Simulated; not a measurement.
HfO2: several calculations on one system

### Vibrations

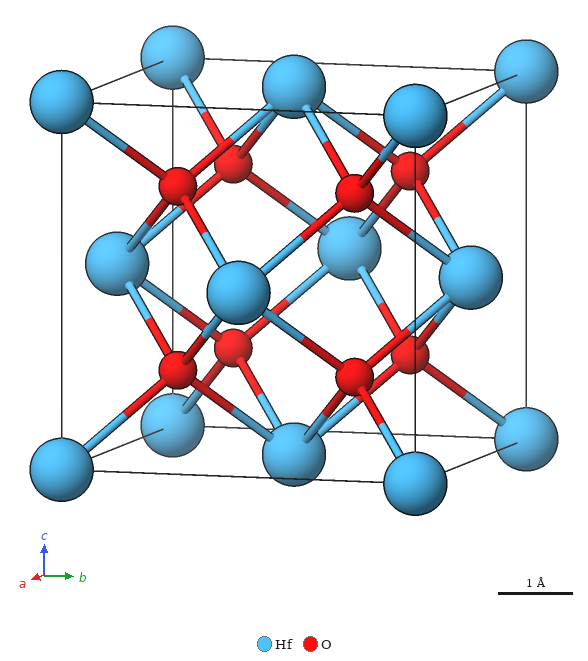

Phonons of a crystal of HfO₂ relaxed at 6 GPa, space group Fm-3m (No. 225), at the zone centre. The picture is a ball-and-stick view of the conventional cell (4 times the calculation's cell), seen slightly off an axis. Lengths and directions refer to the drawn axes.

Computed with an electronic-structure code, DFT PBE, scalar-relativistic, plane waves, PAW.

The input:
```yaml
crystal:
  lattice:
    - [0.0, 2.5291489567, 2.5291489567]
    - [2.5291489567, 0.0, 2.5291489567]
    - [2.5291489567, 2.5291489567, 0.0]
  atoms:
    - { symbol: Hf, position: [0.0, 0.0, 0.0] }
    - { symbol: O, position: [0.25, 0.25, 0.25] }
    - { symbol: O, position: [0.75, 0.75, 0.75] }
basis:
  ecutwfc: 420
kpoints:
  mp_grid: { grid: [8, 8, 8] }
hamiltonian:
  xc: pbe
scf:
  occupations: { method: fixed }
output:
  eigenvalues: true
phonons:
  method: dfpt
  dielectric: true
  rigid_motions: translations
  eigenvectors: true
```

Launched with:
```bash
dft run input.yaml --threads 1 --pin off --max-ram 3072MiB --backend cpu --events-out ev --progress --plain --runs-dir out
```

Frequencies are those without the non-analytic (LO–TO) term.

> List the optical modes.

The calculation's cell holds 3 atoms, so there are 6 optical modes, in 2 levels. The optical modes span T₁u + T₂g. No level is unstable.

```csv
level,symmetry,frequency (cm⁻¹),activity
1,T₁u,240,infrared-active
2,T₂g,583,Raman-active
```

The displacement patterns (one member of each degenerate set):

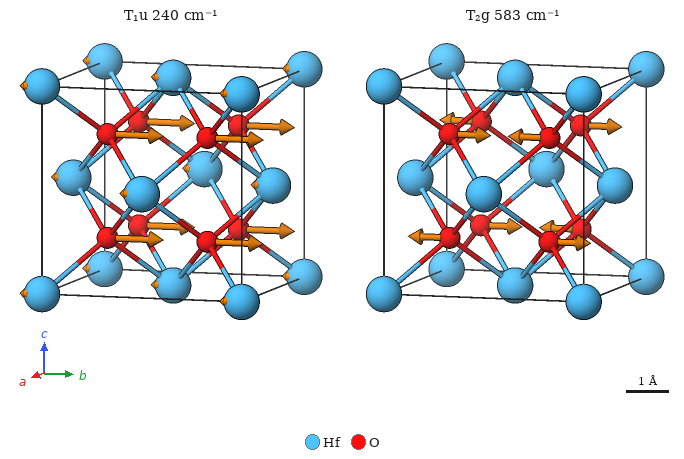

### One mode

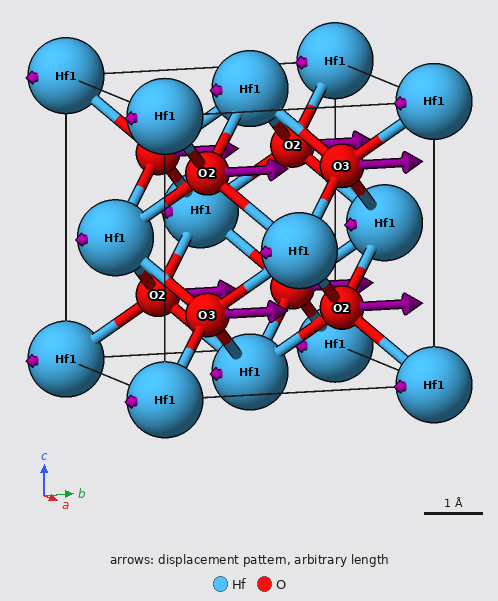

One vibrational mode of a crystal of HfO₂ relaxed at 6 GPa at the zone centre. The purple arrows are the displacements of the atoms (eigenvector over the root of the mass), of arbitrary overall length and sign. The picture is a ball-and-stick view of the conventional cell (4 times the calculation's cell), seen slightly off an axis. Lengths and directions refer to the drawn axes.

All numbers below come from an electronic-structure code, DFT PBEsol, scalar-relativistic, plane waves, PAW.

Input
```yaml
crystal:
  lattice:
    - [0.0, 2.5037675012, 2.5037675012]
    - [2.5037675012, 0.0, 2.5037675012]
    - [2.5037675012, 2.5037675012, 0.0]
  atoms:
    - { symbol: Hf, position: [0.0, 0.0, 0.0] }
    - { symbol: O, position: [0.25, 0.25, 0.25] }
    - { symbol: O, position: [0.75, 0.75, 0.75] }
basis:
  ecutwfc: 420
kpoints:
  mp_grid: { grid: [8, 8, 8] }
hamiltonian:
  xc: pbesol
scf:
  occupations: { method: fixed }
output:
  eigenvalues: true
phonons:
  method: dfpt
  dielectric: true
  rigid_motions: translations
  eigenvectors: true
```

Command:
```bash
dft run input.yaml --threads 1 --pin off --max-ram 3072MiB --backend cpu --events-out ev --progress --plain --runs-dir out
```

Frequencies are those without the non-analytic (LO–TO) term.

Give the symmetry, activity and frequency of this mode.

Answer. This is the T₁u mode (triply degenerate; one member of the set is drawn) at 32.0 meV, the lowest optical level, infrared-active by symmetry. The O sublattice moves against the Hf sublattice, along b; the kinetic energy is shared as O 85 %, Hf 15 %. Its infrared intensity is 79 (D/Å)²/amu for the set. The value is the transverse one; the longitudinal partner lies at 633 cm⁻¹.

### Softest mode

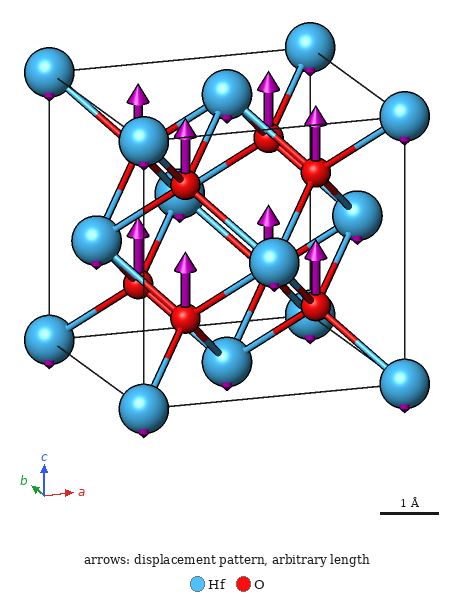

The lowest optical mode of crystalline HfO2 relaxed at 50 GPa, space group Fm-3m (No. 225), at the zone centre. The purple arrows give the relative displacements of the atoms. A ball-and-stick model of the conventional cell (4 times the calculation's cell), seen slightly off an axis. Lengths and directions refer to the drawn axes.

The calculation used DFT PBEsol, scalar-relativistic, plane waves, PAW.

Input file:
```yaml
crystal:
  lattice:
    - [0.0, 2.406362405, 2.406362405]
    - [2.406362405, 0.0, 2.406362405]
    - [2.406362405, 2.406362405, 0.0]
  atoms:
    - { symbol: Hf, position: [0.0, 0.0, 0.0] }
    - { symbol: O, position: [0.25, 0.25, 0.25] }
    - { symbol: O, position: [0.75, 0.75, 0.75] }
basis:
  ecutwfc: 420
kpoints:
  mp_grid: { grid: [8, 8, 8] }
hamiltonian:
  xc: pbesol
scf:
  occupations: { method: fixed }
output:
  eigenvalues: true
phonons:
  method: dfpt
  dielectric: true
  rigid_motions: translations
  eigenvectors: true
```

Launched with:
```bash
dft run input.yaml --threads 1 --pin off --max-ram 3072MiB --backend cpu --events-out ev --progress --plain --runs-dir out
```

Frequencies are those without the non-analytic (LO–TO) term.

> Is the structure stable against all modes at this point?

Yes: this softest mode has a real frequency, and so have all others here. That speaks for this wave vector alone: the rest of the zone isn't judged here. This is the T₁u mode (triply degenerate; one member of the set is drawn) at 373 cm⁻¹, the lowest optical level, infrared-active by symmetry. The O sublattice moves against the Hf sublattice, along c; the kinetic energy is shared as O 85 %, Hf 15 %. Its infrared intensity is 81 (D/Å)²/amu for the set. The value is the transverse one; the longitudinal partner lies at 724 cm⁻¹.

Wall time of the runs: PBE phonon run, 27 s; PBEsol phonon run (2 runs), 14 to 64 s each. They ran on one thread of various AMD EPYC and Intel Xeon processors. The times give a sense of scale, and aren't a controlled comparison. The hosts were shared, so the times are rough. The program was a development build.
